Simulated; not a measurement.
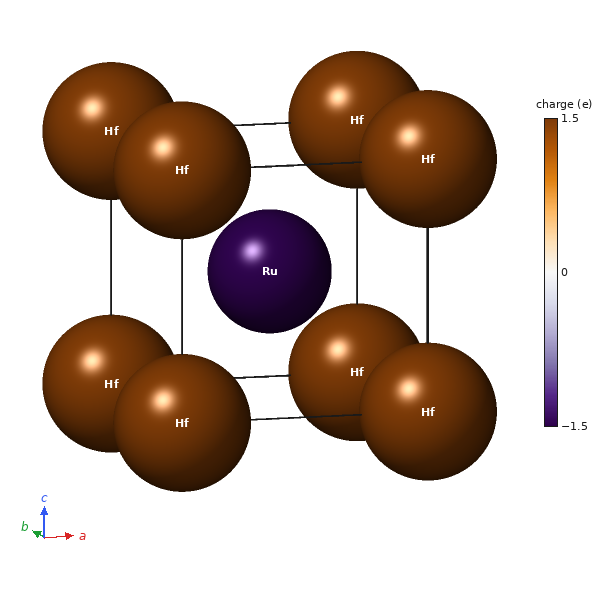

Spheres-only drawing of the structure, looking slightly off an axis. The edges of the simulation cell are marked. The atoms of this HfRu cell are coloured by their Bader charge.

All computed values are from the program, DFT PBE, scalar-relativistic, plane waves, PAW. Settings: a 420 eV plane-wave basis, k-grid 14×14×14, Gaussian smearing of 0.1 eV, no spin polarisation.

### Summarise the charge transfer.

Most positive: Hf; most negative: Ru. Charges: about Hf +1.5 e; Ru -1.5 e.

The structure was taken from a structure as deposited in the Crystallography Open Database. Earlier steps of the study may have refined or changed the cell and positions. An electronic-structure calculation with the program was run on it.

Time and hardware: the PBE single point behind this (2 atoms in its input) took 25 s (wall time) on one thread of Arm Neoverse V1. The host was shared with other jobs. The program was a development build.
